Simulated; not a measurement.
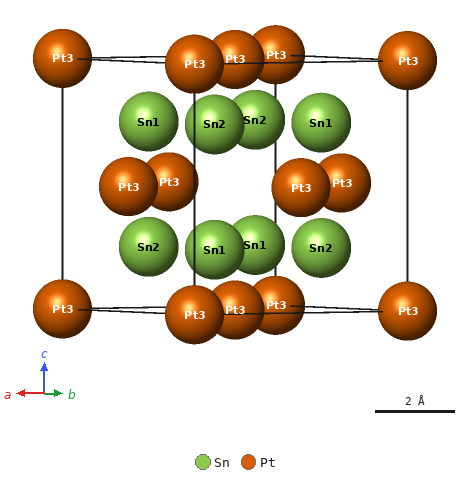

*The structure as given in the input (spheres-only view of the cell 4 times as large as that of the calculation, set on its symmetry axes, seen at an oblique angle; atoms are numbered from 1 in the order of the input). An atom can appear more than once, as a periodic image.*

## Run report: Sn2Pt, single-point calculation

- system: Sn2Pt (Fm-3m, 3 atoms in the cell)
- method: DFT, PBEsol, dispersion d4, plane waves, PAW, no spin polarisation

The structure derives from an entry of the Crystallography Open Database. Figures and captions count atoms from 1; the log counts them from 0 in places.

## The program's output
```
Engine: dft, aarch64-unknown-linux-gnu
Pseudopotentials: kind: paw
Pseudopotential: Sn, paw, valence charge 14, recommended cutoff 420 eV (normal), Sn.paw
Pseudopotential: Pt, paw, valence charge 18, recommended cutoff 420 eV (normal), Pt.paw
Functional definition: PBEsol
  exchange = pbesol_x
  correlation = pbesol_c
Crystal: 3 atoms, lattice volume = 66.307 Å³
Basis set: ecut = 420 eV, 1291 PW (Γ), exchange–correlation on 64×64×64 points (8 copies of the dense FFT grid, shifted against one another)
Bands: 27, of which v1, the nominal top of the filled ones, is band 23 counted from 1 (22 counted from 0)
Symmetry: 48 space group operations
Space group: Fm-3m (ITA 225), of the structure as read, at distance tolerance 4.0e-5 Å
k-points: 20 of 343
Non-local potential: Sn, projectors of the file, l = 0: 2, l = 1: 2, l = 2: 2, l = 3: 2
Non-local potential: Pt, projectors of the file, l = 0: 3, l = 1: 2, l = 2: 2, l = 3: 1
PAW form: soft (Blöchl's): semilocal exchange-correlation on the pseudo side does not see the compensation charge
PAW frozen core: Sn, regenerated for the run's functional, and the local potential with it (the file was generated under x = pbe(κ = 0.804, μ = 0.2195149727645171), c = pbe(β = 0.06672455060314922))
PAW frozen core: Pt, regenerated for the run's functional, and the local potential with it (the file was generated under x = pbe(κ = 0.804, μ = 0.2195149727645171), c = pbe(β = 0.06672455060314922))
PAW one-centre angular grid: Sn, 590 points (default); XC on 64 Gauss nodes
PAW one-centre angular grid: Pt, 590 points (default); XC on 64 Gauss nodes
Initial density: superposition of atomic densities (neutral atoms: chi_scale 0, normalization atom), corrected by the library's trained network
Initial wavefunctions: pseudopotential atomic-orbital guess
Functional: x = pbesol(κ = 0.804, μ = 0.12345679012345678), c = pbesol(β = 0.046)
SCF iter   1: F=—  HF=-24285.674738 eV  |F-HF|=—  |Δ(HF+E_count)|=         —  Δρ=3.43e-3  dr2=9.36e-3  ethr=1.77e-3  ⟨swp⟩=6.2  Hψ=2282  notcnv=0
preconditioner: auto → none  [insulator: Δε(μ)=0.103 eV  Ē_g=16.535 eV  σ=0.050 eV  W_gap=0.74  n_scr=14 (ndim 8)  ℏωp=28.1 eV  f_vac=0.043  D(μ)=0.66/eV (n_scr^D=0)  ε∞_Penn≈3.9]
SCF iter   2: F=—  HF=-24285.672701 eV  |F-HF|=—  |Δ(HF+E_count)|=   2.04e-3  Δρ=2.69e-3  dr2=7.57e-3  ethr=2.03e-5  ⟨swp⟩=2.2  Hψ=1158  notcnv=0  defer=3
SCF iter   3: F=—  HF=-24285.671349 eV  |F-HF|=—  |Δ(HF+E_count)|=   1.35e-3  Δρ=9.31e-4  dr2=7.41e-4  ethr=1.65e-5  ⟨swp⟩=2.0  Hψ=714  notcnv=0  defer=3
SCF iter   4: F=—  HF=-24285.671255 eV  |F-HF|=—  |Δ(HF+E_count)|=   9.31e-5  Δρ=3.48e-4  dr2=5.57e-5  ethr=1.61e-6  ⟨swp⟩=2.0  Hψ=661  notcnv=0  defer=3
SCF iter   5: F=—  HF=-24285.671280 eV  |F-HF|=—  |Δ(HF+E_count)|=   2.50e-5  Δρ=3.94e-5  dr2=5.57e-7  ethr=1.21e-7  ⟨swp⟩=2.0  Hψ=704  notcnv=0  defer=3
SCF iter   6: F=-24285.671281 eV  HF=-24285.671281 eV  |F-HF|=3.20e-10  |Δ(HF+E_count)|=   3.85e-7  Δρ=3.48e-6  dr2=7.84e-9  ethr=2.17e-10  ⟨swp⟩=5.0  Hψ=1915  notcnv=0
SCF 1 converged in 6 iterations: F = -24285.671281 eV  dr2 = 7.84e-9
  greatest PAW one-centre occupation: 1.000 electrons in one spin orbital (limit 2), on the Pt atom at site 2 (counted from 0), in its partial waves of l = 0
```

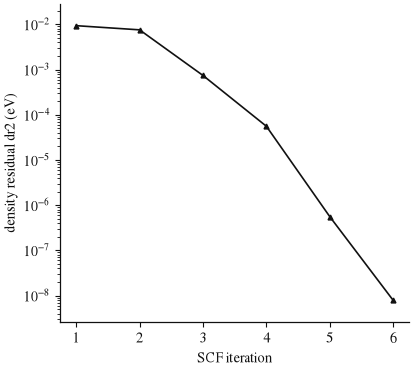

*Convergence of the self-consistent field: density residual dr2 against the SCF iteration.*

The residual falls at every step.

```
SCF converged after 6 iterations
Free energy (F): -24285.671281 eV
Harris-Foulkes:  -24285.671281 eV  (|F-HF|=3.20e-10)
Internal energy: -24285.670445 eV  (E = F + TS)
E sigma→0 (E₀):  -24285.670863 eV
Entropy (-TS):   -0.000836 eV (-0.279 meV/atom)
Fermi energy:    14.540682 eV
--- Per-component energies (eV) ---
  E_band       = -370.126685
  E_kinetic    = 1016.742444
  E_local      = -3797.540983  (includes V_loc(G=0)·N_el)
  E_nonlocal   = 142.159466
  E_hartree    = 1886.797547
  E_xc         = -1020.286302
  E_vxc        = -498.484448  (∫ρ·V_xc dr)
  E_paw        = -17450.314489  (= ΣΔE_a)
  E_vpaw       = -1006.594882  (= ΣTr[D̂ρ^β])
  E_aug_tail   = 0.000190  (compensation charges beyond the density's cutoff)
  E_ewald      = -5063.170938
  E_disp       = -0.914040  (pairwise vdW)
  E_core_change = 0.856661  (= ΣΔE_core)
  E_smearing   = -0.000836  (= −TS)
  E_closure    = 0.000000  (closes the sum)
  Σ components = -24285.671281   (vs F -24285.671281, Δ=0.00e0)
--- Forces (eV/Å), atoms counted from 1 ---
  atom   1  Sn    -0.00000000    -0.00000000     0.00000000
  atom   2  Sn     0.00000000     0.00000000     0.00000000
  atom   3  Pt    -0.00000000     0.00000000    -0.00000000
  max |Σ_I F_I| component: 3.70e-17 eV/Å
--- Stress (GPa, compression-positive) ---
       -0.398512       0.000000      -0.000000
        0.000000      -0.398512      -0.000000
        0.000000      -0.000000      -0.398512
  P = ⅓ Tr σ = -0.3985 GPa (-3.985 kbar)
```

This output came from the following input.

## Input
```yaml
crystal:
  lattice:
    - [0.0, 3.2124999369, 3.2124999369]
    - [3.2124999369, 0.0, 3.2124999369]
    - [3.2124999369, 3.2124999369, 0.0]
  atoms:
    - { symbol: Sn, position: [0.25, 0.25, 0.25] }
    - { symbol: Sn, position: [0.75, 0.75, 0.75] }
    - { symbol: Pt, position: [0.0, 0.0, 0.0] }
basis:
  ecutwfc: 420
  ecutrho_ratio: 4
kpoints:
  mp_grid: { grid: [7, 7, 7] }
hamiltonian:
  xc: pbesol
  dispersion: d4
scf:
  occupations: { method: gaussian, width: 0.05 }
output:
  forces: true
  stress: true
accuracy: medium
```

Launch command:
```bash
dft run input.yaml --threads 4 --pin off --max-ram 9216MiB --backend cpu --events-out ev --progress --plain --runs-dir out
```

## Summary

- outcome: converged
- space group (tolerance 0.01 Å): Fm-3m (225)
- electrons treated: 46
- free energy: −24285.6713 eV
- Fermi energy: 14.541 eV
- pressure: −0.40 GPa
- largest force (length of the vector): under 0.001 eV/Å
- hardware: 4 threads of Arm Neoverse V2, 112 GiB of memory available, shared host
- wall time: 0.67 s (CPU time 2.1 s)
- peak memory: 0.36 GiB

Settings chosen away from the usual ones: hamiltonian.dispersion = "d4", accuracy = "medium", kpoints.mp_grid.grid = [7, 7, 7]. These settings are looser than, or depart from, a standard set-up, so the numbers are not reference values for this system. Spin–orbit coupling is left out, which matters for Pt.
